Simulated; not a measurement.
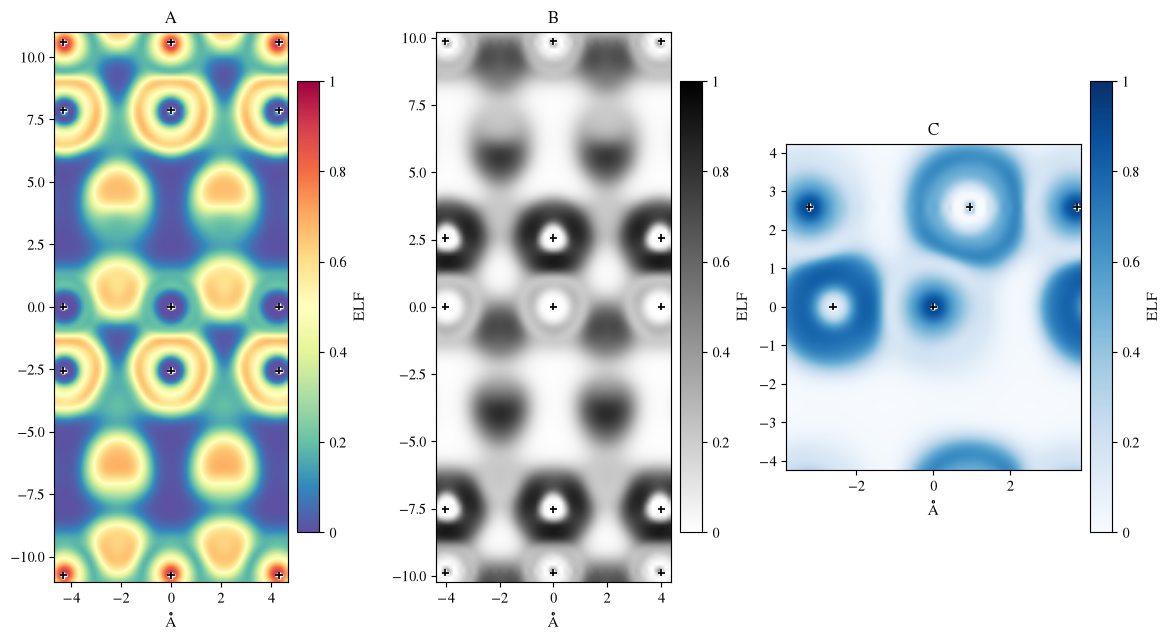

The electron localisation function of 3 systems, each on a plane through atoms (crosses mark nuclei in the plane).

These are results of DFT, PBE, plane waves, PAW, not measurements.

System 1: Cd2TeSe, the (110) plane of the conventional cell. Space group P3m1; a structure from a database of computed crystals, not necessarily the ambient phase; started from the database structure prototype, which need not be the ambient phase; changed on purpose from its base cell (uniaxial z strain -5.2%); computed pressure about 4 GPa in this cell.

```yaml
crystal:
  lattice:
    - [4.48741, 0.00000, 0.00000]
    - [-2.24371, 3.88621, 0.00000]
    - [0.00000, 0.00000, 6.95463]
  atoms:
    - { symbol: Cd, position: [0.66667, 0.33333, 0.48817] }
    - { symbol: Cd, position: [0.00000, 0.00000, 0.02391] }
    - { symbol: Te, position: [0.00000, 0.00000, 0.62300] }
    - { symbol: Se, position: [0.66667, 0.33333, 0.11292] }
```

System 2: InGaP2, the (010) plane of the conventional cell. Space group R3m; a structure from a database of computed crystals, not necessarily the ambient phase; started from the database structure prototype, which need not be the ambient phase.

```cif
data_structure
_symmetry_space_group_name_H-M 'P 1'
_symmetry_Int_Tables_number 1
_cell_length_a 4.0148
_cell_length_b 4.0148
_cell_length_c 19.7546
_cell_angle_alpha 90.000
_cell_angle_beta 90.000
_cell_angle_gamma 120.000
_cell_volume 275.76
loop_
_atom_site_label
_atom_site_type_symbol
_atom_site_fract_x
_atom_site_fract_y
_atom_site_fract_z
_atom_site_occupancy
In1 In 0.33333 0.66667 0.16725 1
In2 In 0.00000 0.00000 0.50058 1
In3 In 0.66667 0.33333 0.83391 1
Ga1 Ga 0.00000 0.00000 0.00022 1
Ga2 Ga 0.66667 0.33333 0.33355 1
Ga3 Ga 0.33333 0.66667 0.66689 1
P1 P 0.00000 0.00000 0.11932 1
P2 P 0.66667 0.33333 0.45266 1
P3 P 0.33333 0.66667 0.78599 1
P4 P 0.33333 0.66667 0.29654 1
P5 P 0.00000 0.00000 0.62988 1
P6 P 0.66667 0.33333 0.96321 1
```

System 3: ZnCdTe2, the (100) plane of the conventional cell. Space group R3m; a structure from a database of computed crystals, not necessarily the ambient phase; started from the database structure prototype, which need not be the ambient phase; changed on purpose from its base cell (hydrostatic strain -3.3%); computed pressure about 7 GPa in this cell.

### Match each panel to its system.

Panel A is system 3, ZnCdTe2: the plane holds Zn, Cd and Te. Zn–Te (2.56 Å): the ELF is about 0.65 at the midpoint. Panel B is system 2, InGaP2: the plane holds In, Ga and P. Ga–P (2.35 Å): the ELF peaks at about 0.90 in the valence shell of P, 0.8 Å from its nucleus, and is about 0.75 at the midpoint. Panel C is system 1, Cd2TeSe: the plane holds Cd, Te and Se. Cd–Se (2.61 Å): the ELF is about 0.40 at the midpoint.

Cost: 3 timed runs behind this (PBE single point; inputs of 4 atoms) took 4 to 5.7 s of wall time each, on 4 threads of Arm Neoverse V1 or Arm Neoverse V2. Launch command: `dft run input.yaml --threads 4 --pin off --max-ram 4608MiB --backend cpu --events-out ev --progress --plain --runs-dir out`. The hosts were shared with other jobs. The program was a development build.
